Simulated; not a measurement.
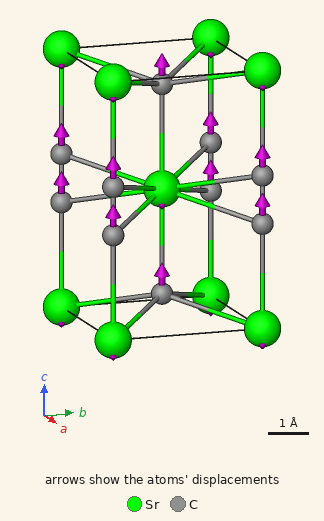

One vibrational mode of crystalline SrC₂ at the zone centre. The purple arrows give the relative displacements of the atoms. The picture is a ball-and-stick view of the conventional cell (2 times the calculation's cell), seen slightly off an axis. Lengths and directions refer to the drawn axes.

Computed with an electronic-structure code, DFT LDA, scalar-relativistic, plane waves, PAW.

Input
```yaml
crystal:
  lattice:
    - [-1.9957174604, 1.9957174604, 3.3421375752]
    - [1.9957174604, -1.9957174604, 3.3421375752]
    - [1.9957174604, 1.9957174604, -3.3421375752]
  atoms:
    - { symbol: Sr, position: [0.0, 0.0, 0.0] }
    - { symbol: C, position: [0.4063724257, 0.4063724257, 0.0] }
    - { symbol: C, position: [0.5936275743, 0.5936275743, 0.0] }
basis:
  ecutwfc: 420
kpoints:
  mp_grid: { grid: [10, 10, 10] }
hamiltonian:
  xc: lda
scf:
  occupations: { method: fixed }
output:
  eigenvalues: true
phonons:
  method: dfpt
  dielectric: true
  rigid_motions: translations
  raman: true
  eigenvectors: true
```

Launched with:
```bash
dft run input.yaml --threads 1 --pin off --max-ram 3072MiB --backend cpu --events-out ev --progress --plain --runs-dir out
```

Frequencies are those without the non-analytic (LO–TO) term.

### What mode is this, and where does it lie in the spectrum?

This is the A₂u mode at 254 cm⁻¹, optical level 3 of 4, counted from below, infrared-active by symmetry. The C sublattice moves against the Sr sublattice, along c; the kinetic energy is shared as C 78 %, Sr 22 %. Its infrared intensity is 5.7 (D/Å)²/amu.

Cost: a run of the LDA phonon calculation behind this took 4.9 min of wall time on one thread of Arm Neoverse N1, with a peak memory of 0.92 GiB. The host was shared, so the time is rough. The program was a development build.
